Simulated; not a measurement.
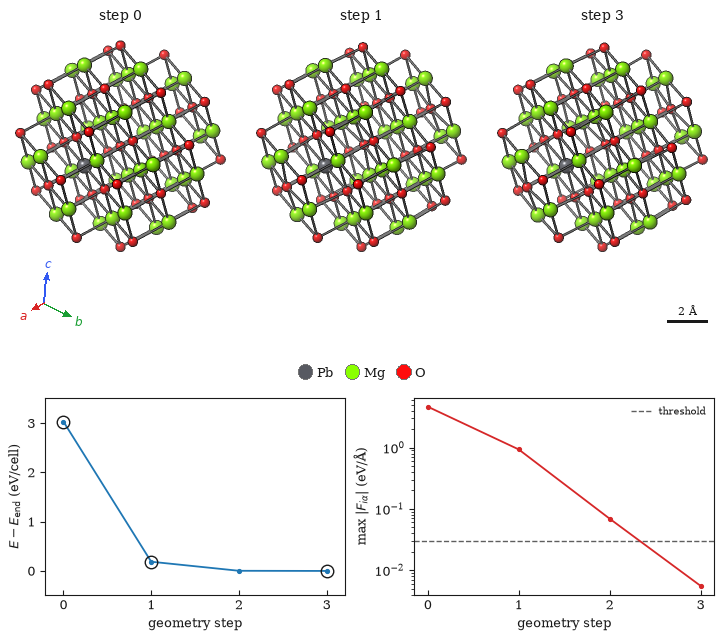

Frames of a relaxation of a defect cell of composition Mg15PbO16, marked on the history of the run. Style: ball-and-stick. Shown: the atoms within 5.8 Å of the atom that moves most (axes of the cell of the calculation (origin shifted)), slightly off an axis.

All numbers below come from DFT PBE, scalar-relativistic, plane waves, PAW. Settings: plane-wave cutoff 420 eV; k-point mesh 2 × 2 × 2; occupations gaussian; smearing width 0.02 eV; mesh shifted by (0.5, 0.5, 0.5); no spin polarisation; atoms relaxed in a fixed cell; force threshold 0.03 eV/Å; at most 40 steps.

Describe the path.

After 3 geometry steps the energy has fallen by 3.032 eV per cell of the calculation. Largest force component: 4.7 eV/Å at the start, 0.0055 eV/Å at the end. The largest moves, 0.20 Å, are those of O atoms. By element the largest moves are O 0.20 Å, Mg 0.06 Å. Pb stays in place. The cell doesn't change. Near-neighbour distances that change, for instance: Mg–O 2.127 → 1.928 Å, O–Pb 2.127 → 2.326 Å, Mg–O 2.127 → 2.172 Å, Mg–O 2.127 → 2.088 Å. Bond angles that change, for instance: O–Mg–O 90.0° → 98.4°, Mg–O–Mg 180.0° → 171.6°, O–Mg–O 90.0° → 84.7°. From step 0 to 1: O atoms move most (0.16 Å), energy −2.845 eV per cell of the calculation. From step 1 to 3: O atoms move most (0.04 Å), energy −0.187 eV per cell of the calculation.

```json
{"step": "0", "E − E(0), meV/atom": "0.00", "largest force component, eV/Å": "4.6644"}
{"step": "1", "E − E(0), meV/atom": "-88.90", "largest force component, eV/Å": "0.9358"}
{"step": "2", "E − E(0), meV/atom": "-94.65", "largest force component, eV/Å": "0.0692"}
{"step": "3", "E − E(0), meV/atom": "-94.75", "largest force component, eV/Å": "0.0055"}
```

Limits of the set-up: the periodic images lie only 7.4 Å apart, so the values are limited by the cell's size.

Run time: the PBE relaxation behind this (32 atoms in its input) took 7.3 s (wall time) on 8 threads of Arm Neoverse V1, with a peak memory of 0.82 GiB. The command was `dft run input.yaml --threads 8 --pin off --max-ram 16384MiB --backend cpu --events-out ev --progress --plain --runs-dir out`. The host was shared, and the program was a development build.
